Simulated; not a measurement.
**Cu2O: a failed or faulty run and its cure**

System: Cu2O (6 atoms in the cell).
Method of run 1: DFT, PBE, plane waves, PAW, Ueff = 40 eV on Cu d, no spin polarisation.

The structure derives from an entry of the Crystallography Open Database. Some settings of this run were made unusual or wrong on purpose. Text and figures count atoms from 1; the logs count them from 0 in places.

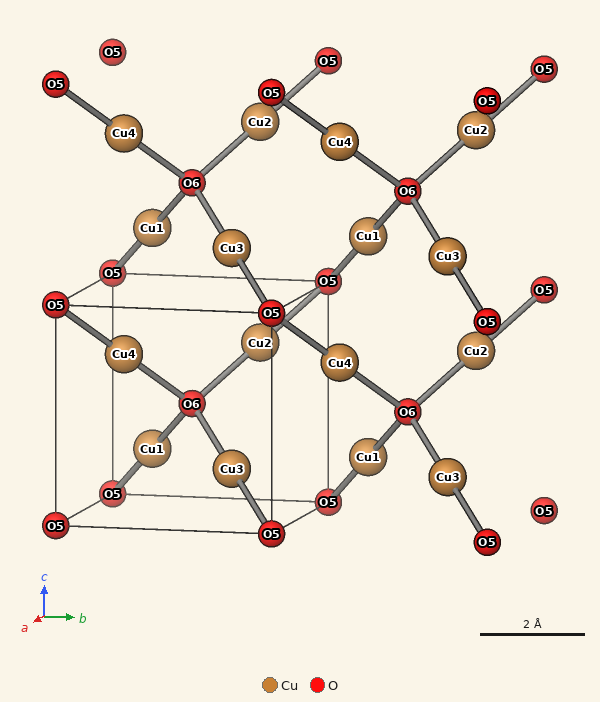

Figure 1. The input geometry (ball-and-stick view of the cell of the calculation, repeated 1 × 2 × 2, seen slightly off an axis; atoms are numbered from 1 in the order of the input). An atom can appear more than once, as a periodic image.

### The input, run 1
```yaml
crystal:
  lattice:
    - [4.2982410438, 0.0, 0.0]
    - [0.0, 4.2982410438, 0.0]
    - [0.0, 0.0, 4.2982410438]
  atoms:
    - { symbol: Cu, position: [0.25, 0.25, 0.25] }
    - { symbol: Cu, position: [0.25, 0.75, 0.75] }
    - { symbol: Cu, position: [0.75, 0.75, 0.25] }
    - { symbol: Cu, position: [0.75, 0.25, 0.75] }
    - { symbol: O, position: [0.0, 0.0, 0.0] }
    - { symbol: O, position: [0.5, 0.5, 0.5] }
basis:
  ecutwfc: 420
kpoints:
  mp_grid: { grid: [6, 6, 6] }
hamiltonian:
  xc: pbe
  hubbard: { sites: [{ species: Cu, l: d, u_eff: 40.0 }] }
scf:
  occupations: { method: gaussian, width: 0.05 }
  max_iter: 50
output:
  forces: true
  eigenvalues: true
  stress: true
```

Command:
```bash
dft run input.yaml --threads 2 --pin off --max-ram 5120MiB --backend cpu --events-out ev --progress --plain --runs-dir out
```

Hardware: 2 threads of Intel Xeon (Granite Rapids), 16 GiB of memory available, shared host.

### Output, shortened to warnings, some set-up lines, iterations and results (run 1)
```
Basis set: ecut = 420 eV, 1551 PW (Γ), exchange–correlation on 60×60×60 points (8 copies of the dense FFT grid, shifted against one another)
Symmetry: 48 space group operations
k-points: 20 of 216
Initial density: superposition of atomic densities (chi_scale 0.1, normalization cell, long waves of neutral atoms under a Hubbard term (reshape's long-wave potential 0.00 eV rms, cloud 1.98 Å wide))
[...]
SCF iter   1: F=—  HF=-27625.616607 eV  |F-HF|=—  |Δ(HF+E_count)|=         —  Δρ=9.05e-2  dr2=4.74e0  ethr=3.10e-3  ⟨swp⟩=6.1  Hψ=3475  notcnv=0  defer=2
SCF iter   2: F=—  HF=-27624.264482 eV  |F-HF|=—  |Δ(HF+E_count)|=    1.35e0  Δρ=2.73e-2  dr2=5.48e-1  ethr=3.10e-3  ⟨swp⟩=3.0  Hψ=2039  notcnv=0  defer=66
SCF iter   3: F=—  HF=-27624.067802 eV  |F-HF|=—  |Δ(HF+E_count)|=   1.97e-1  Δρ=1.34e-2  dr2=1.40e-1  ethr=6.23e-4  ⟨swp⟩=2.2  Hψ=1655  notcnv=0  defer=66
SCF iter   4: F=—  HF=-27624.042931 eV  |F-HF|=—  |Δ(HF+E_count)|=   2.49e-2  Δρ=3.81e-3  dr2=1.47e-2  ethr=1.59e-4  ⟨swp⟩=2.0  Hψ=1633  notcnv=0  defer=66
SCF iter   5: F=—  HF=-27624.047008 eV  |F-HF|=—  |Δ(HF+E_count)|=   4.08e-3  Δρ=3.48e-3  dr2=3.83e-3  ethr=1.67e-5  ⟨swp⟩=2.0  Hψ=1668  notcnv=0  defer=66
SCF iter   6: F=—  HF=-27624.047582 eV  |F-HF|=—  |Δ(HF+E_count)|=   5.75e-4  Δρ=6.79e-4  dr2=1.71e-4  ethr=4.36e-6  ⟨swp⟩=2.0  Hψ=1514  notcnv=0  defer=66
SCF iter   7: F=—  HF=-27624.047642 eV  |F-HF|=—  |Δ(HF+E_count)|=   5.94e-5  Δρ=1.28e-4  dr2=1.21e-5  ethr=1.95e-7  ⟨swp⟩=2.0  Hψ=1544  notcnv=0  defer=66
SCF iter   8: F=—  HF=-27624.047668 eV  |F-HF|=—  |Δ(HF+E_count)|=   2.63e-5  Δρ=2.22e-5  dr2=2.22e-7  ethr=1.37e-8  ⟨swp⟩=2.0  Hψ=1611  notcnv=0  defer=66
SCF iter   9: F=-27624.047668 eV  HF=-27624.047668 eV  |F-HF|=3.54e-9  |Δ(HF+E_count)|=   2.91e-7  Δρ=2.06e-6  dr2=2.62e-9  ethr=1.14e-10  ⟨swp⟩=9.2  Hψ=4564  notcnv=0
SCF 1 converged in 9 iterations: F = -27624.047668 eV  dr2 = 2.62e-9
SCF converged after 9 iterations
Free energy (F): -27624.047668 eV
Harris-Foulkes:  -27624.047668 eV  (|F-HF|=3.54e-9)
Internal energy: -27624.047668 eV  (E = F + TS)
E sigma→0 (E₀):  -27624.047668 eV
Fermi energy:    7.749355 eV
--- Per-component energies (eV) ---
  E_band       = -2479.758038
  E_kinetic    = 1564.054523
  E_local      = -20193.325683  (includes V_loc(G=0)·N_el)
  E_nonlocal   = 1772.433352
  E_hartree    = 8925.507263
  E_xc         = -493.767416
  E_vxc        = -634.402522  (∫ρ·V_xc dr)
  E_hubbard    = 2.601210  (on-site DFT+U / exact-exchange correction)
  E_vhub       = -792.169827  (the Hubbard potential's part of the band-sum identity)
  E_paw        = -7060.286610  (= ΣΔE_a)
  E_vpaw       = -2047.371279  (= ΣTr[D̂ρ^β])
  E_aug_tail   = 0.005446  (compensation charges beyond the density's cutoff)
  E_ewald      = -12141.269754
  E_smearing   = -0.000000  (= −TS)
  E_closure    = 0.000000  (closes the sum)
  Σ components = -27624.047668   (vs F -27624.047668, Δ=0.00e0)
--- Forces (eV/Å), atoms counted from 1 ---
  atom   1  Cu     0.00000000    -0.00000000    -0.00000000
  atom   2  Cu     0.00000000    -0.00000000     0.00000000
  atom   3  Cu     0.00000000    -0.00000000    -0.00000000
  atom   4  Cu     0.00000000    -0.00000000     0.00000000
  atom   5  O     -0.00000000    -0.00000000    -0.00000000
  atom   6  O      0.00000000    -0.00000000     0.00000000
  max |Σ_I F_I| component: 1.16e-18 eV/Å
--- Stress (GPa, compression-positive) ---
       23.740809      -0.000000       0.000000
        0.000000      23.740809       0.000000
       -0.000000       0.000000      23.740809
  P = ⅓ Tr σ = 23.7408 GPa (237.408 kbar)
Occupation matrices written to [file]
```

Q: Diagnose this run and give a change of the input that cures it.

A: The input was spoiled on purpose: an enormous or negative U (`hamiltonian.hubbard`). Such a U lies far outside the physical range. The program still converged; that alone doesn't make its numbers results for the intended system.

A run of the same system that converges differs from this input as follows (lines with − go, lines with + come):
```diff
-  hubbard: { sites: [{ species: Cu, l: d, u_eff: 40.0 }] }
-  max_iter: 50
+  write_density: true
+  write_potential: true
+  elf: true
+  volumetric_format: npy
```

### Output, shortened to warnings, some set-up lines, iterations and results (run 2)
```
Basis set: ecut = 420 eV, 1551 PW (Γ), exchange–correlation on 60×60×60 points (8 copies of the dense FFT grid, shifted against one another)
Symmetry: 48 space group operations
k-points: 20 of 216
Initial density: superposition of atomic densities (neutral atoms: chi_scale 0, normalization atom), corrected by the library's trained network
[...]
SCF iter   1: F=—  HF=-27632.990011 eV  |F-HF|=—  |Δ(HF+E_count)|=         —  Δρ=1.63e-3  dr2=1.00e-3  ethr=1.77e-3  ⟨swp⟩=6.2  Hψ=3854  notcnv=0  defer=3
SCF iter   2: F=—  HF=-27632.990571 eV  |F-HF|=—  |Δ(HF+E_count)|=   5.60e-4  Δρ=6.62e-4  dr2=1.84e-4  ethr=1.14e-6  ⟨swp⟩=3.1  Hψ=2062  notcnv=0  defer=9
SCF iter   3: F=—  HF=-27632.990752 eV  |F-HF|=—  |Δ(HF+E_count)|=   1.82e-4  Δρ=7.84e-4  dr2=2.81e-4  ethr=2.09e-7  ⟨swp⟩=2.0  Hψ=1877  notcnv=0  defer=9
SCF iter   4: F=—  HF=-27632.990761 eV  |F-HF|=—  |Δ(HF+E_count)|=   9.17e-6  Δρ=1.45e-4  dr2=1.22e-5  ethr=2.09e-7  ⟨swp⟩=2.0  Hψ=1403  notcnv=0  defer=9
SCF iter   5: F=—  HF=-27632.990592 eV  |F-HF|=—  |Δ(HF+E_count)|=   1.69e-4  Δρ=9.84e-5  dr2=6.95e-6  ethr=1.38e-8  ⟨swp⟩=2.0  Hψ=1558  notcnv=0  defer=9
SCF iter   6: F=—  HF=-27632.990591 eV  |F-HF|=—  |Δ(HF+E_count)|=   9.90e-7  Δρ=4.59e-5  dr2=1.06e-6  ethr=7.90e-9  ⟨swp⟩=2.0  Hψ=1479  notcnv=0  defer=9
SCF iter   7: F=—  HF=-27632.990591 eV  |F-HF|=—  |Δ(HF+E_count)|=   1.47e-7  Δρ=1.85e-5  dr2=1.29e-7  ethr=1.20e-9  ⟨swp⟩=2.0  Hψ=1558  notcnv=0  defer=9
SCF iter   8: F=-27632.990591 eV  HF=-27632.990591 eV  |F-HF|=1.05e-8  |Δ(HF+E_count)|=   9.08e-8  Δρ=9.63e-6  dr2=3.72e-8  ethr=1.14e-10  ⟨swp⟩=10.4  Hψ=6275  notcnv=0
SCF 1 converged in 8 iterations: F = -27632.990591 eV  dr2 = 3.72e-8
SCF converged after 8 iterations
Free energy (F): -27632.990591 eV
Harris-Foulkes:  -27632.990591 eV  (|F-HF|=1.05e-8)
Internal energy: -27632.990591 eV  (E = F + TS)
E sigma→0 (E₀):  -27632.990591 eV
Fermi energy:    10.777290 eV
--- Per-component energies (eV) ---
  E_band       = -1861.845868
  E_kinetic    = 1543.082499
  E_local      = -19926.203999  (includes V_loc(G=0)·N_el)
  E_nonlocal   = 1677.278592
  E_hartree    = 8694.708553
  E_xc         = -497.800031
  E_vxc        = -639.829509  (∫ρ·V_xc dr)
  E_paw        = -6982.791983  (= ΣΔE_a)
  E_vpaw       = -1905.619810  (= ΣTr[D̂ρ^β])
  E_aug_tail   = 0.005532  (compensation charges beyond the density's cutoff)
  E_ewald      = -12141.269754
  E_smearing   = -0.000000  (= −TS)
  E_closure    = 0.000000  (closes the sum)
  Σ components = -27632.990591   (vs F -27632.990591, Δ=0.00e0)
--- Forces (eV/Å), atoms counted from 1 ---
  atom   1  Cu     0.00000000    -0.00000000    -0.00000000
  atom   2  Cu     0.00000000    -0.00000000    -0.00000000
  atom   3  Cu     0.00000000     0.00000000     0.00000000
  atom   4  Cu     0.00000000    -0.00000000     0.00000000
  atom   5  O     -0.00000000    -0.00000000    -0.00000000
  atom   6  O     -0.00000000    -0.00000000    -0.00000000
  max |Σ_I F_I| component: 6.94e-18 eV/Å
--- Stress (GPa, compression-positive) ---
        0.021366       0.000000       0.000000
        0.000000       0.021366       0.000000
        0.000000       0.000000       0.021366
  P = ⅓ Tr σ = 0.0214 GPa (0.214 kbar)
```

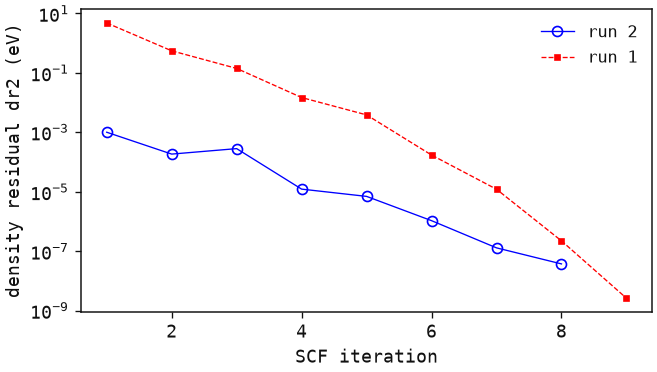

Figure 2. Convergence of the two runs: density residual dr2 against the SCF iteration. Run 2 takes 8 iterations in all, and run 1 takes 9.

### The two runs side by side

| quantity | run 1 | run 2 |
| --- | --- | --- |
| outcome | converged | converged |
| free energy per atom (eV) | −4604.0079 | −4605.4984 |
| gap on the mesh (eV) | 1.68 | 0.48 |
| pressure (GPa) | 23.74 | 0.02 |
| largest force (eV/Å) | 0.000 | 0.000 |
| SCF iterations | 9 | 8 |
| irreducible k-points | 20 | 20 |
| plane waves at Γ | 1551 | 1551 |
| wall time (shared host) | 1.9 s | 1.6 s |

The total energies belong to different models, so their difference says nothing on which is more stable or more accurate. The gap on the mesh goes from 1.68 to 0.48 eV. The pressure goes from 23.74 to 0.02 GPa. The SCF takes 8 iterations against 9. The two runs start from different initial densities, which also moves the count.
